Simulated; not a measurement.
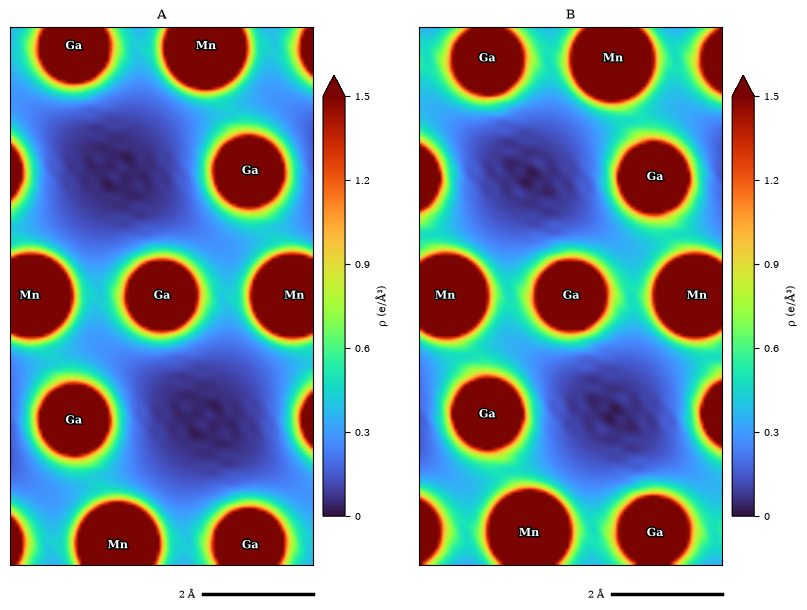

MnGa4. The valence pseudo-density of two cells that differ in size, on the (001) plane of each (indices in the axes of the calculation cell), at one length scale and on one colour scale: A has 17.0 Å³ an atom and B 14.7.

Level of theory: DFT PBEsol, scalar-relativistic, plane waves, PAW.

What does the compression do to the bonding and the properties?

Answer. From the larger cell to the smaller, the shortest Mn–Ga contact goes from 2.40 to 2.28 Å, and the density at its midpoint from 0.43 to 0.48 e/Å³; the pressure goes from −1.8 to 19 GPa; the largest moment (Mn) goes from 0.6 to 0.4 μB.

Cost: of two timed runs behind this (PBEsol single point), the shorter took 30 s of wall time and the longer 37 s, on one thread of Intel Xeon Platinum 8375C (Ice Lake). Shared hosts; development build.
